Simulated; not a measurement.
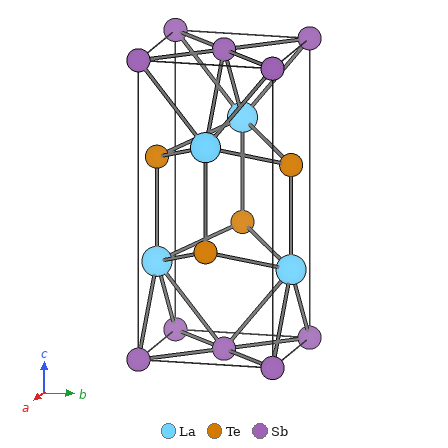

System: LaSbTe, space group P4/nmm (No. 129). The picture shows the conventional cell.

The given structure:
```
CELL_PARAMETERS angstrom
4.40987 0.00000 0.00000
0.00000 4.40987 0.00000
0.00000 0.00000 9.73998
ATOMIC_POSITIONS crystal
La 0.50000 0.00000 0.27768
La 0.00000 0.50000 0.72232
Te 0.50000 0.00000 0.62747
Te 0.00000 0.50000 0.37253
Sb 0.50000 0.50000 0.00000
Sb 0.00000 0.00000 0.00000
```

Method: plane-wave DFT, no spin polarisation; energies at scaled volumes of the given cell, shape and fractions fixed, counted from the fit's minimum, third-order Birch-Murnaghan fit. Level: PBEsol.

k mesh 6×6×3; occupations Fermi–Dirac; smearing width 0.05 eV; potentials built-in PAW; wave cutoff 420 eV; density cutoff 1680 eV.

What does the calculation give for the energy and pressure against volume? The volume takes the values 29.67, 30.31, 30.94, 31.57, 32.20, 32.83, 33.46 Å³/atom.

A third-order Birch–Murnaghan fit gives V0 = 30.08 Å³/atom, B0 = 63.1 GPa and B′ = 4.4. The energy is 1.13 meV/atom at volume 29.67 Å³/atom and 61.76 meV/atom at 33.46 Å³/atom; the lowest computed point is at volume 30.31 Å³/atom (0.32 meV/atom), and no other minimum shows. The pressure falls from 0.89 GPa at volume 29.67 Å³/atom to −5.33 GPa at 33.46 Å³/atom, and changes sign near 30.09 Å³/atom.

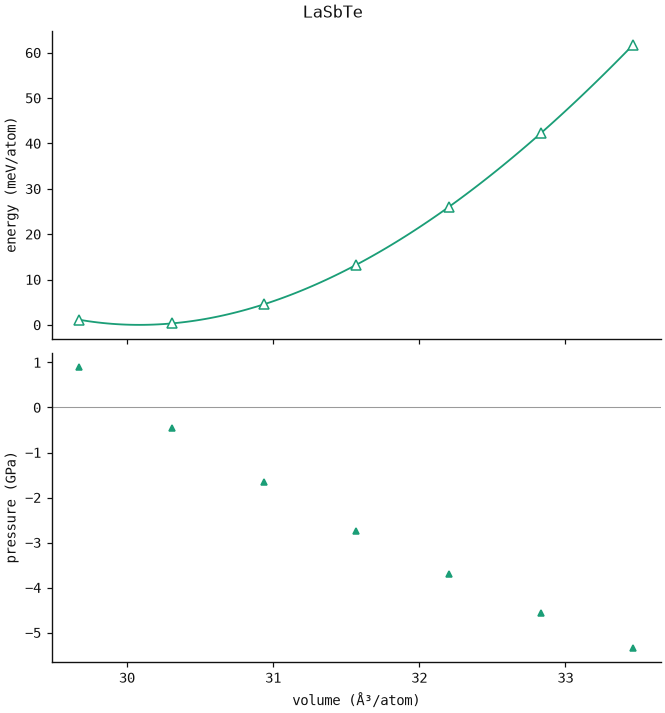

Limits of the calculation: the atomic fractions, and in a volume scan the shape, are frozen while scaling, which makes layered, chain and framework solids too stiff.

Time and hardware: a run of the PBEsol equation of state behind this (6 atoms in its input) took 75 s of wall time on one thread of Intel Xeon at 2.3 GHz. The host was shared, so the time is rough. The program was a development build.
